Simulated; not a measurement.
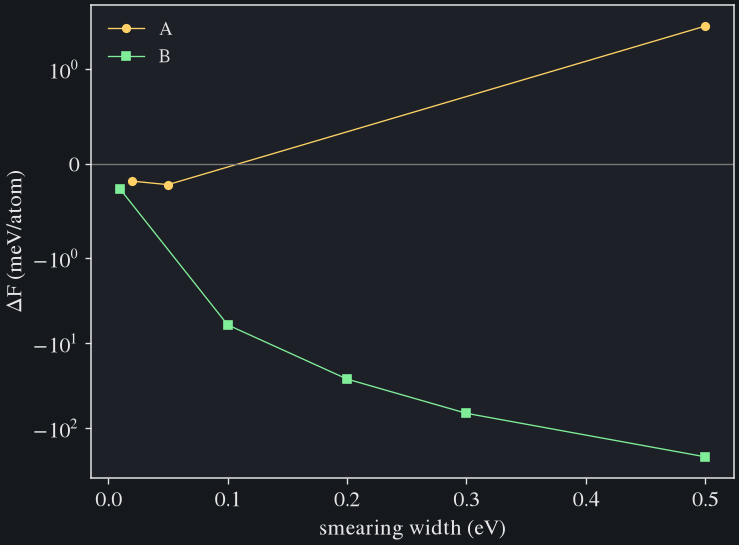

Free energy against smearing width for several smearing schemes.
Hf2Si (I4/mcm, 6 atoms in the cell); the program, DFT r2SCAN, scalar-relativistic, plane waves, PAW; cutoff 500 eV, 10×10×10 k-mesh.
ΔF is counted from the tetrahedron result.

Q: Which curve is which among Fermi–Dirac smearing and Methfessel–Paxton smearing?

A: A is Methfessel–Paxton smearing: 3.2 meV/atom at 0.5 eV. B is Fermi–Dirac smearing: −220 meV/atom at 0.5 eV. Plain smearing lowers the free energy by a term of second order in the width; Methfessel–Paxton and cold smearing are built to cancel that term.

Timing: 9 timed runs behind this (r2SCAN single point) took 45 to 82 s of wall time each (median 59 s), on one thread of virtual AMD Turin (Zen 5). Shared hosts; development build.
